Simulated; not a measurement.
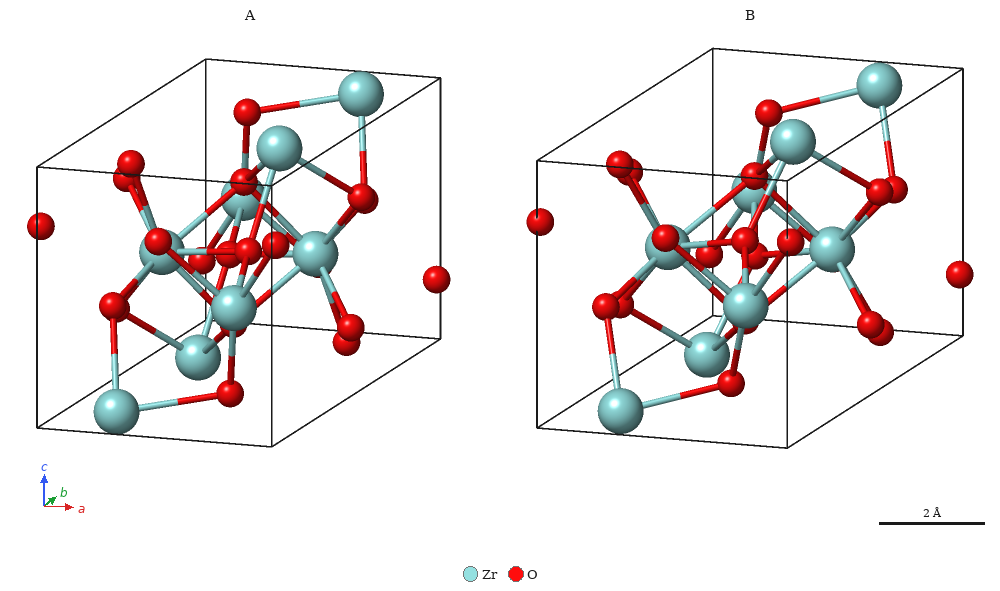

Two geometries of crystalline ZrO₂ (set up in Pbca): one is the relaxed structure, the other was perturbed away from it. Style: ball-and-stick. Shown: the cell of the calculation, slightly off an axis.

The calculation used DFT r2SCAN, scalar-relativistic, plane waves, PAW. Set-up: plane-wave cutoff 500 eV; k-point mesh 6 × 4 × 4; occupations gaussian; smearing width 0.02 eV; no spin polarisation.

**Which is the distorted one, and what does the distortion cost?**

Structure A is the perturbed one. The volume is changed by −12.0 %. The cell's shape and the atoms are relaxed at that volume. Energy change: +130 meV per atom. The pressure goes from 0.0 to 32.1 GPa. Cell: a 5.099 → 4.781 Å (−6.2 %), b 10.093 → 9.698 Å (−3.9 %), c 5.270 → 5.147 Å (−2.3 %). Volume −12.0 %. The largest moves relative to the cell, 0.32 Å, are those of O atoms. By element the largest moves are O 0.32 Å, Zr 0.02 Å. Among the bonded contacts that change: O–Zr 2.206 → 2.086 Å, O–Zr 2.157 → 2.056 Å, O–Zr 2.232 → 2.160 Å, O–Zr 2.050 → 1.986 Å. The space group stays Pbca (No. 61).

Wall times with 24 atoms in the input: r2SCAN cell relaxation, 2.2 min; r2SCAN fixed-volume relaxation, 2.9 min. They ran on 4 threads of Intel Xeon 6975P-C (Granite Rapids). The times give a sense of scale, and aren't a controlled comparison. The hosts were shared, so the times are rough. The program was a development build.
